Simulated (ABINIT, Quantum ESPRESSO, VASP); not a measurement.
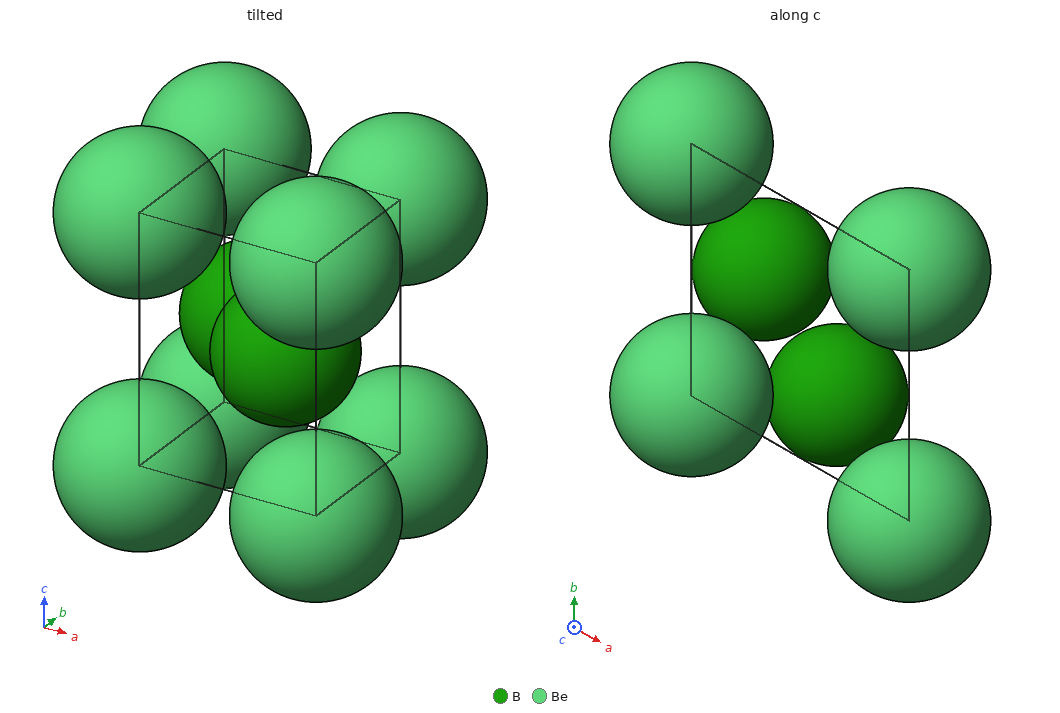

BeB₂, AlB₂ type, space group P6/mmm (No. 191), a = 2.930 Å, b = 2.930 Å, c = 2.877 Å, α = 90.00°, β = 90.00°, γ = 120.00° (7.13 Å³/atom). Space-filling drawing of the structure, looking slightly off an axis and along the c axis. Lines trace the edges of the conventional unit cell. The cell is a structure listed in the Materials Project. It needn't be the stable form of this composition.

The cell was scaled uniformly, at fixed shape and fractional positions, in three programs or potential sets. Alike in all runs: functional PBE; k mesh 10 × 10 × 9 on the run's cell of 3 atoms; occupations fermi-dirac, width 0.05 eV; no spin polarisation; no spin-orbit coupling.

Energies from ABINIT (JTH PAW PBE v2.0):

```tsv
volume (Å³/atom)	E − E(lowest point) (meV/atom)
6.701	17.36
6.844	7.38
6.987	1.74
7.129	0.00
7.272	1.89
7.414	7.07
7.557	15.26
```

Fit a third-order Birch-Murnaghan equation of state to these points.

Answer. V0 = 7.12 Å³/atom, B0 = 203 GPa and B0′ = 3.4. V0 lies 0.1 % below the volume of the cell as given.

The same fit in all programs:

```tsv
program	V0 (Å³/atom)	B0 (GPa)	B0′
ABINIT (JTH PAW PBE v2.0)	7.12	203	3.4
VASP (PBE potentials, release 64 B, Be)	7.13	203	3.4
Quantum ESPRESSO (SSSP 1.3 efficiency)	?	?	?
```

Estimate the row of Quantum ESPRESSO (SSSP 1.3 efficiency).

Answer. V0 = 7.11 Å³/atom, B0 = 202 GPa and B0′ = 3.4. The other rows span 7.12 to 7.13 Å³/atom and 203 to 203 GPa.

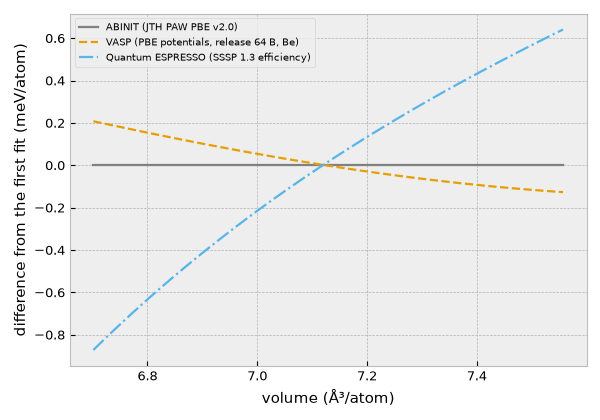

Each fitted curve, counted from its own minimum, less that of ABINIT (JTH PAW PBE v2.0). With one functional throughout, the spread comes from potentials, basis sets and numerical settings; B0′ is uncertain by a few tenths over so narrow a range.

Caveat: the cell was scaled at fixed shape and fractional positions, which overstates the stiffness of a crystal with free parameters, most of all of layers and chains.

Wall times with 3 atoms in the input: PBE equation of state in Quantum ESPRESSO, 77 s on one thread of Arm Neoverse V1. The hosts were shared with other jobs. Quantum ESPRESSO was version 7.5.
